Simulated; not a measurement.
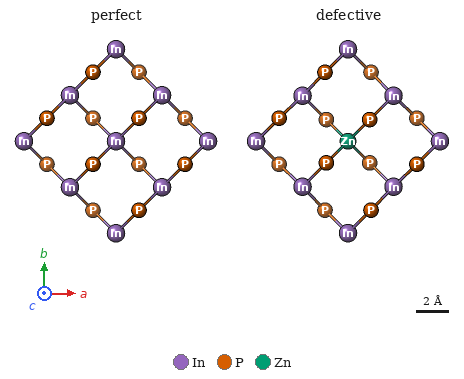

Left: perfect InP. Right: the same region with one point defect, after relaxing the atoms in a supercell of 54 sites. A ball-and-stick model of the atoms within 6.0 Å of one point, in a slice 3.4 Å thick across the line of sight, seen along the c axis.

Method: DFT, PBE, plane-wave PAW, default files, scalar-relativistic. (plane-wave cutoff 420 eV; k-point mesh 2 × 2 × 2; occupations fermi dirac; smearing width 0.01 eV; collinear spin) The axes drawn are those of the host's conventional cell.

What kind of defect was made?

Answer. An indium atom is replaced by zinc.

The charge state of the cell is 0.

How does the lattice respond?

Answer. In the host the In atom has 4 P at 2.54 Å; the Zn atom ends with 4 P at 2.39 Å. Of the host's atoms, a phosphorus atom moves furthest from its site, by 0.15 Å. The cell ends without a net magnetic moment. Relaxing the atoms from the host's sites lowers the energy by 0.38 eV.

Time and hardware: a run of the calculation behind this (54 atoms in its input) needed 4 min (wall time) on 4 threads of Arm Neoverse V1, with a peak memory of 8.2 GiB. The machine was shared, and the program was a development build.
